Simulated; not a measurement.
Run report: NbN, geometry relaxation

- system: NbN (Fm-3m, 2 atoms in the cell)
- method: DFT, PBE, plane waves, PAW, no spin polarisation

The structure derives from an entry of the Crystallography Open Database.

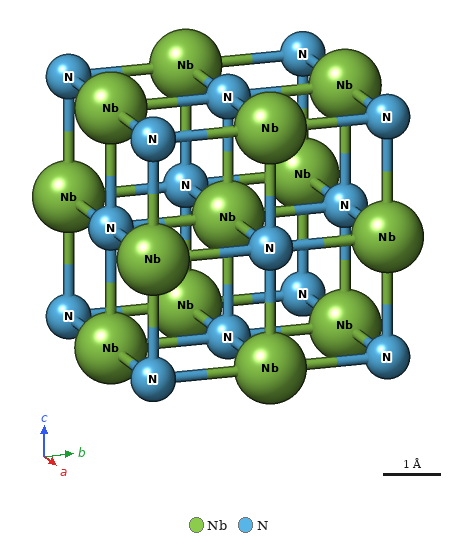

The input geometry (ball-and-stick view of the cell 4 times as large as that of the calculation, set on its symmetry axes, seen slightly off an axis). Near neighbours in the crystal (not all of them lie inside the picture): Nb has 6 N at 2.19 Å; N has 6 Nb at 2.19 Å.

Input file:
```yaml
crystal:
  lattice:
    - [0.0, 2.1945, 2.1945]
    - [2.1945, 0.0, 2.1945]
    - [2.1945, 2.1945, 0.0]
  atoms:
    - { symbol: Nb, position: [0.5, 0.5, 0.5] }
    - { symbol: "N", position: [0.0, 0.0, 0.0] }
basis:
  ecutwfc: 240.0
kpoints:
  mp_grid: { grid: [16, 16, 16] }
hamiltonian:
  xc: pbe
scf:
  occupations: { method: gaussian, width: 0.1 }
output:
  forces: true
  stress: true
  eigenvalues: true
relax:
  adjacent_minimum: "off"
  f_tol: 0.005
  max_steps: 80
  cell: { stress_tol: 0.05 }
```

Machine: 1 thread of AMD EPYC (Zen 3), 189 GiB of memory available, shared host.

Command:
```bash
dft run input.yaml --threads 1 --pin off --max-ram 2560MiB --backend cpu --events-out ev --progress --plain --runs-dir out
```

Log:
```
Warning: basis.ecutwfc = 240 eV is below the records' recommended 420 eV, and the density's cutoff is lower with it unless basis.ecutrho_ratio is high enough to keep the records' density cutoff: compare with a run at a higher cutoff
Engine: dft, x86_64-unknown-linux-gnu
Pseudopotentials: kind: paw
Pseudopotential: Nb, paw, valence charge 13, recommended cutoff 420 eV (normal), Nb.paw
Pseudopotential: N, paw, valence charge 5, recommended cutoff 420 eV (normal), N.paw
Functional definition: PBE
  parameter kappa = 0.804
  parameter beta = 0.06672455060314922
  exchange = pbe_x(kappa = kappa, mu = beta*pi^2/3)
  correlation = pbe_c(beta = beta)
Crystal: 2 atoms, lattice volume = 21.137 Å³
Basis set: ecut = 240 eV, 169 PW (Γ), exchange–correlation on 32×32×32 points (8 copies of the dense FFT grid, shifted against one another)
Bands: 13, of which v1, the nominal top of the filled ones, is band 9 counted from 1 (8 counted from 0)
Symmetry: 48 space group operations
Space group: Fm-3m (ITA 225), of the structure as read, at distance tolerance 2.8e-5 Å
k-points: 145 of 4096
Non-local potential: Nb, projectors of the file, l = 0: 3, l = 1: 2, l = 2: 2, l = 3: 1
Non-local potential: N, projectors of the file, l = 0: 2, l = 1: 2, l = 2: 1
PAW form: soft (Blöchl's): semilocal exchange-correlation on the pseudo side does not see the compensation charge
PAW one-centre angular grid: Nb, 590 points (default); XC on 64 Gauss nodes
PAW one-centre angular grid: N, 110 points (default); XC on 64 Gauss nodes
Initial density: superposition of atomic densities (neutral atoms: chi_scale 0, normalization atom), corrected by the library's trained network
Initial wavefunctions: pseudopotential atomic-orbital guess
Functional: x = pbe(κ = 0.804, μ = 0.2195149727645171), c = pbe(β = 0.06672455060314922)
SCF iter   1: F=—  HF=-4936.398555 eV  |F-HF|=—  |Δ(HF+E_count)|=         —  Δρ=4.05e-2  dr2=1.44e-1  ethr=1.77e-3  ⟨swp⟩=5.0  Hψ=20391  notcnv=0
automatic band count: the SCF goes on with 17 bands, as 13 were too few: the levels above may hold too much charge
preconditioner: auto → none  [metal: Δε(μ)=0.017 eV  Ē_g=15.070 eV  σ=0.100 eV  W_gap=0.10  n_scr=8 (ndim 8)  ℏωp=25.5 eV  f_vac=0.000  D(μ)=1.28/eV (n_scr^D=14)  sad-step TF]
SCF iter   2: F=—  HF=-4936.376385 eV  |F-HF|=—  |Δ(HF+E_count)|=   2.22e-2  Δρ=2.15e-2  dr2=4.26e-2  ethr=8.02e-4  ⟨swp⟩=2.0  Hψ=4179  notcnv=0  defer=177
SCF iter   3: F=—  HF=-4936.368654 eV  |F-HF|=—  |Δ(HF+E_count)|=   7.73e-3  Δρ=9.82e-4  dr2=1.54e-4  ethr=2.37e-4  ⟨swp⟩=2.0  Hψ=3446  notcnv=0  defer=180
SCF iter   4: F=—  HF=-4936.368682 eV  |F-HF|=—  |Δ(HF+E_count)|=   2.83e-5  Δρ=1.10e-4  dr2=1.63e-6  ethr=8.55e-7  ⟨swp⟩=2.2  Hψ=3201  notcnv=0  defer=180
SCF iter   5: F=—  HF=-4936.368611 eV  |F-HF|=—  |Δ(HF+E_count)|=   7.15e-5  Δρ=1.98e-5  dr2=2.22e-8  ethr=9.06e-9  ⟨swp⟩=2.0  Hψ=3383  notcnv=0  defer=180
SCF iter   6: F=-4936.368611 eV  HF=-4936.368611 eV  |F-HF|=5.07e-10  |Δ(HF+E_count)|=   1.40e-8  Δρ=2.68e-6  dr2=1.01e-9  ethr=1.23e-10  ⟨swp⟩=5.6  Hψ=9513  notcnv=0
SCF 1 converged in 6 iterations: F = -4936.368611 eV  dr2 = 1.01e-9
  greatest PAW one-centre occupation: 1.009 electrons in one spin orbital (limit 2), on the Nb atom at site 0 (counted from 0), in its partial waves of l = 1
relax step   1: F+E_penalty+E_count = -4936.36861103 eV  Δ(F+E_penalty+E_count) = +0.000e0 eV  max|allowed force component| = 1.847e-29 eV/Å  Δτ_max = 0.0000 Å  P = +0.018 GPa  Ω = 21.137 Å³  (6 SCF iters, dr2 threshold 1.00e-7 eV, accepted)
Bands: 17, of which v1, the nominal top of the filled ones, is band 9 counted from 1 (8 counted from 0)
Initial density: handed on by an earlier stage of this run
Initial wavefunctions: pseudopotential atomic-orbital guess (no wavefunctions were taken with the density)
iter 1 solved again at ethr=2.15e-8 eV; its pass at ethr=3.10e-3 eV (dr2=3.87e-6 eV) is discarded
SCF iter   1: F=—  HF=-4936.368682 eV  |F-HF|=—  |Δ(HF+E_count)|=         —  Δρ=1.76e-5  dr2=4.07e-8  ethr=2.15e-8  ⟨swp⟩=2.6  Hψ=16992  notcnv=0
preconditioner: auto → none  [metal: Δε(μ)=0.035 eV  Ē_g=15.117 eV  σ=0.100 eV  W_gap=0.20  n_scr=8 (ndim 8)  ℏωp=25.5 eV  f_vac=0.000  D(μ)=1.21/eV (n_scr^D=14)]
SCF iter   2: F=—  HF=-4936.368611 eV  |F-HF|=—  |Δ(HF+E_count)|=   7.06e-5  Δρ=1.04e-5  dr2=1.36e-8  ethr=2.26e-10  ⟨swp⟩=2.0  Hψ=3813  notcnv=0
SCF iter   3: F=—  HF=-4936.368611 eV  |F-HF|=—  |Δ(HF+E_count)|=  2.99e-10  Δρ=7.35e-6  dr2=7.23e-9  ethr=7.54e-11  ⟨swp⟩=1.0  Hψ=2465  notcnv=0
SCF iter   4: F=—  HF=-4936.368611 eV  |F-HF|=—  |Δ(HF+E_count)|=  1.04e-10  Δρ=6.03e-6  dr2=5.02e-9  ethr=4.02e-11  ⟨swp⟩=1.0  Hψ=2465  notcnv=0
SCF iter   5: F=—  HF=-4936.368611 eV  |F-HF|=—  |Δ(HF+E_count)|=  1.15e-10  Δρ=5.10e-6  dr2=3.56e-9  ethr=2.79e-11  ⟨swp⟩=1.0  Hψ=2465  notcnv=0
SCF iter   6: F=—  HF=-4936.368611 eV  |F-HF|=—  |Δ(HF+E_count)|=  1.24e-10  Δρ=3.80e-6  dr2=1.98e-9  ethr=1.98e-11  ⟨swp⟩=1.0  Hψ=2465  notcnv=0
SCF iter   7: F=—  HF=-4936.368611 eV  |F-HF|=—  |Δ(HF+E_count)|=  1.26e-10  Δρ=1.82e-6  dr2=4.52e-10  ethr=1.10e-11  ⟨swp⟩=1.0  Hψ=2465  notcnv=0
SCF iter   8: F=—  HF=-4936.368611 eV  |F-HF|=—  |Δ(HF+E_count)|=  3.37e-11  Δρ=5.74e-7  dr2=4.56e-11  ethr=2.51e-12  ⟨swp⟩=1.0  Hψ=2465  notcnv=0
SCF iter   9: F=-4936.368611 eV  HF=-4936.368611 eV  |F-HF|=0.00e0  |Δ(HF+E_count)|=  5.46e-12  Δρ=9.88e-8  dr2=1.36e-12  ethr=1.00e-12  ⟨swp⟩=4.0  Hψ=6931  notcnv=0
SCF 2 converged in 9 iterations: F = -4936.368611 eV  dr2 = 1.36e-12
relax step   2: F+E_penalty+E_count = -4936.36861103 eV  Δ(F+E_penalty+E_count) = -4.957e-10 eV  max|allowed force component| = 1.689e-29 eV/Å  Δτ_max = 0.0000 Å  P = +0.018 GPa  Ω = 21.137 Å³  stress off target by 1.77e-2 GPa  SCF on the basis re-selected at this cell (its energy is not comparable with the rows above)  (9 SCF iters)
```

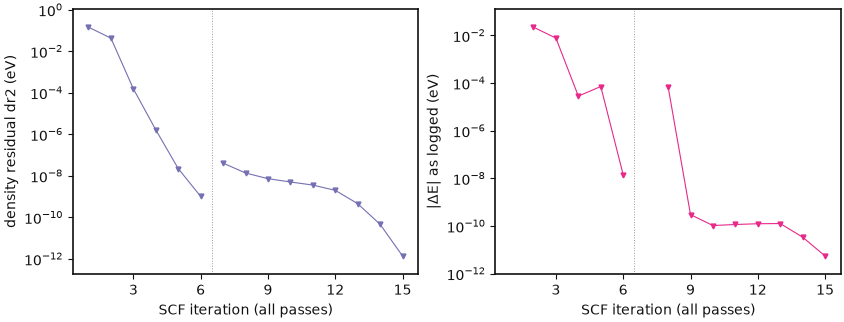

Convergence of the self-consistent field: density residual dr2 and size of the energy change against the SCF iteration. The dotted lines part the SCF passes of the relaxation: geometry steps, rejected trials and re-solves on a re-selected basis. The passes take 6 and 9 iterations.

```
basis re-selected at this cell: Δ(F+E_penalty+E_count) = -4.957e-10 eV, ΔP = -0.000 GPa vs the last step (what re-selecting the basis moved, of the pressure what is left beyond the Pulay correction that the steps carried, after the strain that the cell walked since its last selection, with what the two solves' SCF thresholds leave and, on support functions, any second-order correction that the steps lacked; it is no measure of the basis error at this ecutwfc). This SCF's stress stands 1.77e-2 GPa from its target on what of the cell is left free (relax.cell.stress_tol is 5.00e-2 GPa) and its largest allowed force component is 1.69e-29 eV/Å (relax.f_tol is 5.00e-3 eV/Å): within both
SCF converged after 9 iterations
Free energy (F): -4936.368611 eV
Harris-Foulkes:  -4936.368611 eV  (|F-HF|=0.00e0)
Internal energy: -4936.362543 eV  (E = F + TS)
E sigma→0 (E₀):  -4936.365577 eV
Entropy (-TS):   -0.006068 eV (-3.034 meV/atom)
Fermi energy:    20.712311 eV
--- Per-component energies (eV) ---
  E_band       = -9.686949
  E_kinetic    = 532.307439
  E_local      = -714.044956  (includes V_loc(G=0)·N_el)
  E_nonlocal   = 157.689630
  E_hartree    = 215.541340
  E_xc         = -238.739867
  E_vxc        = -293.616086  (∫ρ·V_xc dr)
  E_paw        = -3197.628896  (= ΣΔE_a)
  E_vpaw       = -123.106808  (= ΣTr[D̂ρ^β])
  E_aug_tail   = 0.001157  (compensation charges beyond the density's cutoff)
  E_ewald      = -1691.488391
  E_smearing   = -0.006068  (= −TS)
  E_closure    = 0.000000  (closes the sum)
  Σ components = -4936.368611   (vs F -4936.368611, Δ=0.00e0)
--- Forces (eV/Å), atoms counted from 1 ---
  atom   1  Nb     0.00000000    -0.00000000     0.00000000
  atom   2  N     -0.00000000     0.00000000     0.00000000
  max |Σ_I F_I| component: 2.93e-29 eV/Å
--- Stress (GPa, compression-positive) ---
        0.017657      -0.000000       0.000000
        0.000000       0.017657      -0.000000
       -0.000000      -0.000000       0.017657
  P = ⅓ Tr σ = 0.0177 GPa (0.177 kbar)
--- Band table (eV; the first three rows and the last of 145) ---
  k-point 0: bands = ["-35.8964", "-11.4768", "-11.4768", "-11.4768", "2.8441", "17.4565", "17.4565", "17.4565", "18.6933", "18.6933", "18.6933", "20.5541", "20.5541", "23.7788", "30.1132", "43.5469", "43.5469"]
  k-point 1: bands = ["-35.8913", "-11.5183", "-11.4795", "-11.4795", "2.9292", "16.9550", "17.0764", "17.0764", "18.8478", "18.8478", "18.9709", "20.9729", "20.9729", "24.0314", "30.3720", "42.7027", "43.1026"]
  k-point 2: bands = ["-35.8771", "-11.6460", "-11.4902", "-11.4902", "3.1733", "15.9654", "16.3293", "16.3293", "19.1656", "19.1656", "19.3381", "21.9412", "21.9412", "24.6764", "31.0791", "41.0468", "41.7947"]
  k-point 144: bands = ["-35.7168", "-12.0732", "-12.0732", "-11.8461", "4.1559", "14.0959", "14.7148", "14.7148", "20.5868", "20.5868", "23.5392", "24.1025", "25.2811", "32.6059", "32.7928", "32.7928", "36.9283"]
--- Relaxed structure (1 steps of the walk, 1 accepted, 1 SCFs on fresh bases) ---
  F+E_penalty+E_count = -4936.36861103 eV   max|allowed force component| = 1.689e-29 eV/Å   (the final SCF, on the basis selected at the relaxed cell)
  cell:  # Å, volume = 21.1367 Å³
    - [0.0, 2.1945, 2.1945]
    - [2.1945, 0.0, 2.1945]
    - [2.1945, 2.1945, 0.0]
  atoms:
    - { symbol: Nb, position: [0.5, 0.5, 0.5] }
    - { symbol: N, position: [0.0, 0.0, 0.0] }
```

Trajectory as extended XYZ (Å, eV, eV/Å), 2 frames, from step=1 to step=2:
```
2
Lattice="0.0000 2.1945 2.1945 2.1945 0.0000 2.1945 2.1945 2.1945 0.0000" Properties=species:S:1:pos:R:3:forces:R:3 step=1 energy=-4936.36861 pressure_GPa=0.02
Nb    2.1945    2.1945    2.1945    0.0000   0.0000   0.0000
N     0.0000    0.0000    0.0000    0.0000   0.0000   0.0000
2
Lattice="0.0000 2.1945 2.1945 2.1945 0.0000 2.1945 2.1945 2.1945 0.0000" Properties=species:S:1:pos:R:3:forces:R:3 step=2 energy=-4936.36861 pressure_GPa=0.02
Nb    2.1945    2.1945    2.1945    0.0000   0.0000   0.0000
N     0.0000    0.0000    0.0000    0.0000   0.0000   0.0000
```

Results in brief:

- outcome: converged
- space group (tolerance 0.01 Å): Fm-3m (225)
- electrons treated: 18
- free energy: −4936.3686 eV
- Fermi energy: 20.712 eV
- gap on the k-point mesh: none (metallic)
- pressure: 0.02 GPa
- final volume: 21.14 Å³
- largest force (length of the vector) at the end: under 0.001 eV/Å
- final cell: a = 3.103 Å, b = 3.103 Å, c = 3.103 Å, α = 60.00°, β = 60.00°, γ = 60.00°
- wall time: 13 s
- peak memory: 0.32 GiB

Remarks:

These settings are looser than, or depart from, a standard set-up, so the numbers are not reference values for this system. The program warns: the cutoff is below the recommended one.
